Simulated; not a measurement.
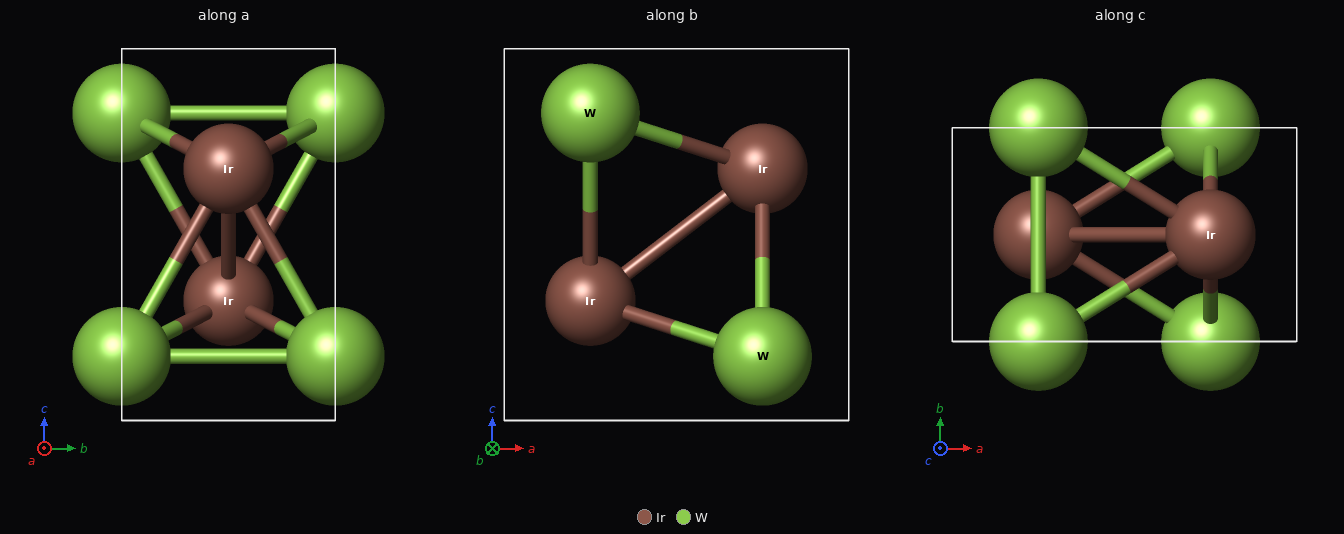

An orthographic ball-and-stick view of the structure, along the a axis, along the b axis and along the c axis. The parallelepiped is the conventional unit cell.

The lattice constants are a = 4.47 Å, b = 2.77 Å, c = 4.83 Å, α = 90.00°, β = 90.00°, γ = 90.00°.

Question: What is the chemical formula?

Answer: IrW. The cell holds 2 Ir, 2 W, counting shared atoms by their share.

Question: Determine the space group.

Answer: Pmma (No. 51), with Ir on 2f and W on 2e.

Question: What is the topology of the bonding, in broad terms?

Answer: The bonds build a three-dimensional framework.

It goes back to a structure listed in the Materials Project. Earlier steps of the study may have refined or changed the cell and positions. It was the input of a calculation with the program.

Time and hardware: the run behind this (4 atoms in its input) took 86 s of wall time on one thread (processor not recorded). The program was a development build.
